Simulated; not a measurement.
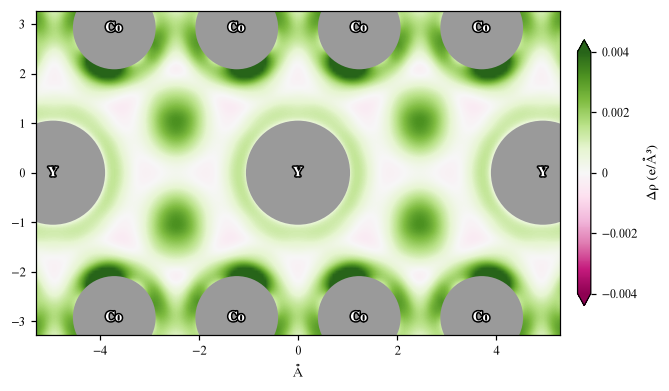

YCo$_{5}$: difference of two self-consistent densities at the same geometry, ρ(PBEsol) − ρ(PBE), on the (011) plane of the conventional cell. Grey discs cover the cores, where the PAW densities can't be compared. Cores are masked to 1.0 Å (Y) and 0.8 Å (Co).

Space group P6/mmm; spin-polarised.

Both runs: unnamed code, scalar-relativistic, plane waves and PAW, same cutoff, k-points and PAW files (made with PBE).

Q: What differs between the two levels of theory?

A: Against PBE, and outside the masked cores, the largest gain lies at the edge of the masked core of Co, and the largest loss lies at the edge of the masked core of Co.
- Bader charges are Y +1.59 and Co −0.32 e with PBE and Y +1.58 and Co −0.32 e with PBEsol. Among metals such charges hang on how the charge between the atoms is shared out.
- At this volume the pressure is −2 GPa with PBE and −9 GPa with PBEsol.
- The integrated |spin density| goes from 8.8 to 8.7 μB in the cell of the calculation.

Run times: 2.1 min (PBEsol) and 2.4 min (base cell), on 2 threads of Intel(R) Xeon(R) Processor @ 2.50GHz (Skylake/Cascade Lake) (shared host).
